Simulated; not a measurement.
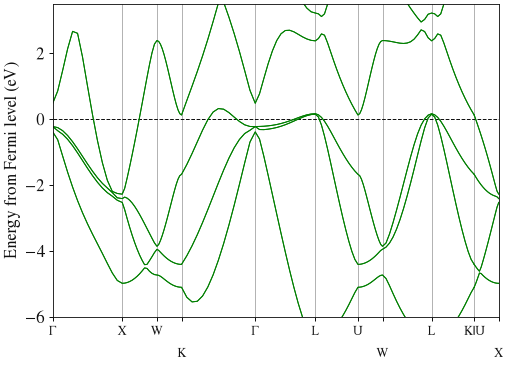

Write a caption that states what the plot shows.

Band structure of rocksalt InP, space group Fm-3m, 2 atoms in the primitive cell (cubic a = 5.538 Å). PBEsol, built-in PAW, spin-orbit coupling, no magnetisation, 6×6×6 k mesh, 420 eV cutoff, Fermi-Dirac smearing of 0.05 eV. Energies are counted from the Fermi level.

A metal: 6 spinor bands cross the Fermi level along this path (the two partners of a degenerate pair count as two). Bands cross the Fermi level on Γ–X, X–W, K–Γ, Γ–L, L–U, W–L, L–K and U–X, and not on W–K and U–W. At W the nearest levels lie 3.86 eV below and 2.39 eV above the Fermi level.

The PAW data sets were made with another functional. The k mesh is thin for a metal, so its Fermi level is uncertain. The cell is at −3 GPa in this functional. The usual form of InP is zincblende.

Timing: the PBEsol band structure with spin-orbit coupling behind this (2 atoms in its input) needed 17 s of wall time on 2 threads of Arm Neoverse V1, with a peak memory of 0.44 GiB. The host was shared with other jobs. The program was a development build.
